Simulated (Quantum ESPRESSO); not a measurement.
System: TiAl3, space group I4/mmm (No. 139), 4 atoms in the primitive cell.

Space group I4/mmm (No. 139). a = 3.822 Å, b = 3.822 Å, c = 8.561 Å, α = 90.00°, β = 90.00°, γ = 90.00°
```json
{"atom": "Ti", "site": "2a", "symmetry": "4/mmm", "x": "0.0000", "y": "0.0000", "z": "0.0000"}
{"atom": "Al", "site": "4d", "symmetry": "-4m2", "x": "0.5000", "y": "0.0000", "z": "0.2500"}
{"atom": "Al", "site": "2b", "symmetry": "4/mmm", "x": "0.5000", "y": "0.5000", "z": "0.0000"}
```

Computed with Quantum ESPRESSO: PBE, GBRV 1.5 PBE, no spin polarisation, no spin-orbit coupling, 8×8×8 k mesh, 612 eV cutoff, Fermi-Dirac smearing of 0.05 eV.

What does the calculation give for the electronic structure? The path is Γ–X–Y–Σ–Γ–Z–Σ1–N–P–Y1–Z|X–P.

A metal: 3 bands cross the Fermi level along this path. Bands cross the Fermi level on Γ–X, Y–Σ, Σ–Γ, Z–Σ1, N–P and Y1–Z, and not on X–Y, Γ–Z, Σ1–N, P–Y1 and X–P. At Γ the nearest levels lie 1.25 eV below and 0.84 eV above the Fermi level.

The k mesh is thin for a metal, so its Fermi level is uncertain by some hundredths of an eV. The cell comes from a database of computed structures, and whether it is the stable form of this composition wasn't checked. Bands are joined in order of energy, so crossings between the computed points show as kinks or gaps. In reduced coordinates of the cell that was run, X is (0, 0, 0.5), Y is (−0.1, 0.1, 0.5), Σ is (−0.3, 0.3, 0.3), Z is (0.5, 0.5, −0.5), Σ1 is (0.3, 0.7, −0.3), N is (0, 0.5, 0), P is (0.25, 0.25, 0.25) and Y1 is (0.5, 0.5, −0.1).

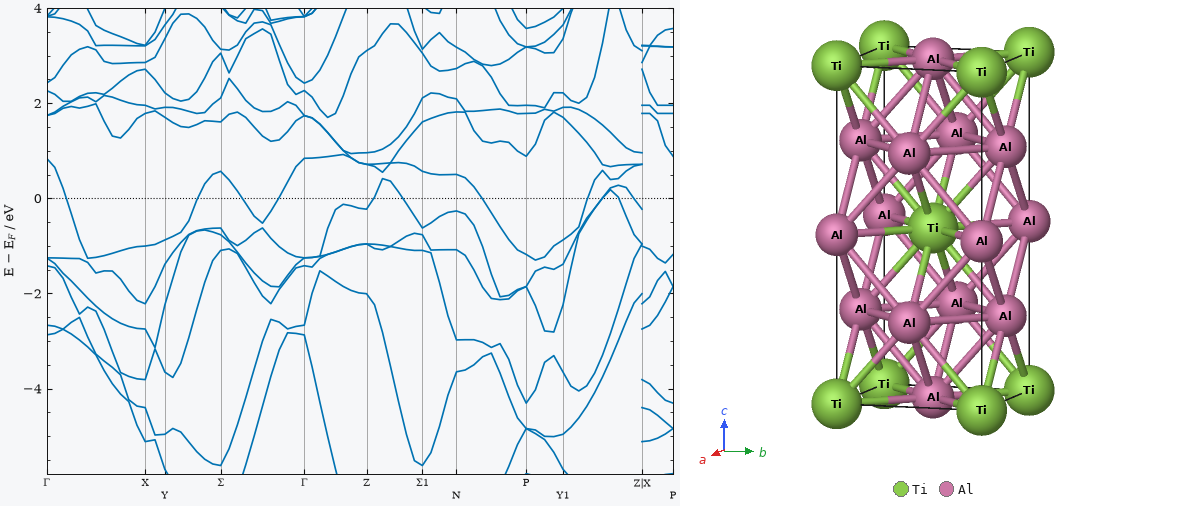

Band structure, beside the structure. Energies are counted from the Fermi level.

The Quantum ESPRESSO run behind this (4 atoms in its input) took 15 min of wall time on one thread of Arm Neoverse V1. The host was shared with other jobs, which can slow a run. Quantum ESPRESSO was version 7.5.
